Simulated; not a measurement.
System: BN, space group P6_3/mmc (No. 194).

Input of the run:
```
crystal:
  lattice:
    - [2.49824, 0.0, 0.0]
    - [-1.24912, 2.1635393048, 0.0]
    - [0.0, 0.0, 6.6357]
  atoms:
    - { symbol: "N", position: [0.6666666667, 0.3333333333, 0.25] }
    - { symbol: "N", position: [0.3333333333, 0.6666666667, 0.75] }
    - { symbol: B, position: [0.6666666667, 0.3333333333, 0.75] }
    - { symbol: B, position: [0.3333333333, 0.6666666667, 0.25] }
hamiltonian:
  xc: lda
  pseudopotentials: { kind: paw }
kpoints:
  mp_grid: { grid: [12, 12, 4] }
scf:
  occupations: { method: fixed }
output:
  eigenvalues: true
dielectric:
  method: response
```

Run as:
```bash
dft run input.yaml --threads 2 --pin off --max-ram 5632MiB --backend cpu --events-out ev --progress --plain --runs-dir out
```

Method: Born effective charges by linear response at the zone centre, in units of the proton charge, Cartesian axes of the given cell; plane-wave DFT, no spin polarisation. Level: LDA.

- k mesh: 12×12×4
- occupations: fixed
- potentials: built-in PAW
- wave cutoff: 420 eV
- density cutoff: 1680 eV
- program settings: xc grid level 2, xc grid task field_response

Describe the result: the mean Born effective charge of each atom. The cases: N 1; N 2; B 1; B 2.

All are equal in size, 2.06 e, and the charges add up to 0.00 e. N 1, N 2, B 1 and B 2 are equally anisotropic; for N 1: its diagonal components run from −2.71 to −0.76 e. The Born charge xx, in e, is −2.711 for N 1, −2.711 for N 2, 2.711 for B 1 and 2.711 for B 2. The Born charge zz, in e, is −0.761 for N 1, −0.761 for N 2, 0.761 for B 1 and 0.761 for B 2.

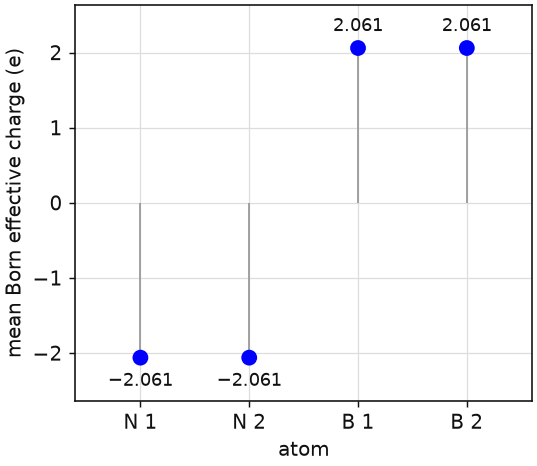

Cost: the run behind this (4 atoms in its input) took 22 s of wall time on 2 threads of Intel Xeon at 2.5 GHz (Skylake/Cascade Lake), with a peak memory of 0.5 GiB. The host was shared, and the program was a development build.
